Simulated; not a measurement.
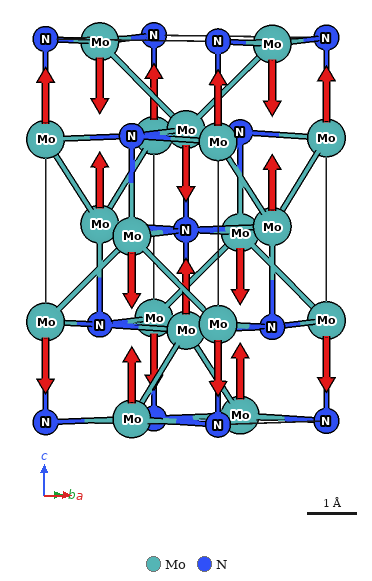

Lattice vibrations of solid Mo₂N relaxed at 6 GPa, at the zone centre. The optical levels lie at 42, 122 (×2), 171 (×2), 175 (×2), 215, 221, 398 (×2), 416 (×2), 589, 626 cm⁻¹. One mode is drawn. Displacements are drawn as red arrows; their common scale and sign are arbitrary. A ball-and-stick model of the conventional cell (2 times the calculation's cell), seen from a free direction. Lengths and directions refer to the drawn axes.

All numbers below come from an electronic-structure code, DFT PBE, scalar-relativistic, plane waves, PAW. Settings: plane-wave cutoff 420 eV; k-point mesh 12 × 12 × 12; occupations fermi dirac; smearing width 0.15 eV; target pressure 6 GPa; no spin polarisation.

The frequencies depend somewhat on the k-mesh and the smearing.

To which level does it belong?

The level at 221 cm⁻¹. This is the B₂u mode, optical level 6 of 10, counted from below, silent by symmetry (neither infrared- nor Raman-active). The N atoms stay at rest; all motion is along c; atoms of one kind move against one another, with no net shift of their sublattice; it stretches short Mo–N bonds (2.09 Å).

Time and hardware: the PBE phonon run behind this took 5.8 min of wall time on 2 threads of Arm Neoverse V1, with a peak memory of 2.5 GiB. The command was `dft run input.yaml --threads 2 --pin off --max-ram 7168MiB --backend cpu --events-out ev --progress --plain --runs-dir out`. The host was shared, and the program was a development build.
